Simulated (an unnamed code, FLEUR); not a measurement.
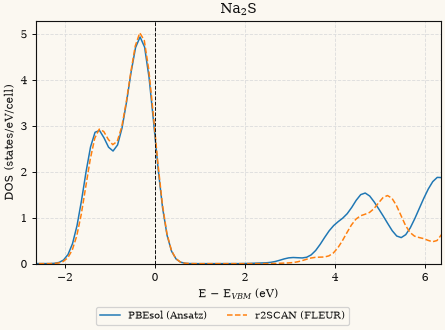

Total densities of states of antifluorite-type Na₂S, space group Fm-3m (No. 225), 3 atoms in the primitive cell (cubic a = 6.547 Å), by two methods on the same cell. The DOS curves are built from the levels of the k mesh with Gaussians 0.55 eV wide, which also blur the band edges; ripples of that width can come from the mesh. Each is counted from its own valence-band top.

> What changes from one method to the other?

PBEsol (unnamed code) gives a gap of 2.36 eV and r2SCAN (FLEUR) gives a gap of 2.92 eV.

Settings. PBEsol (unnamed code): unnamed-code PAW, no spin polarisation, no spin-orbit coupling, 7×7×7 k mesh, 420 eV cutoff, Fermi-Dirac smearing of 0.05 eV (unnamed code). r2SCAN (FLEUR): all-electron, no spin polarisation, no spin-orbit coupling, 7×7×7 k mesh, Fermi-Dirac smearing of 0.05 eV (FLEUR MaX-R8.1 (later development tree)).

Gaps are the smallest over all k points computed. The two runs differ in program as well. LDA, GGA and most meta-GGA functionals understate gaps. PBEsol (unnamed code): the PAW data sets were made with another functional. r2SCAN (FLEUR): the meta-GGA is that of a development version, with a GGA for the radial functions and cores and without core tails.

Wall times with 3 atoms in the input: PBEsol band structure in the unnamed code, 2 s on 2 threads of AMD EPYC 7R13 (Zen 3). Time covers all that its run computed. The hosts were shared with other jobs. The unnamed code was a development build.
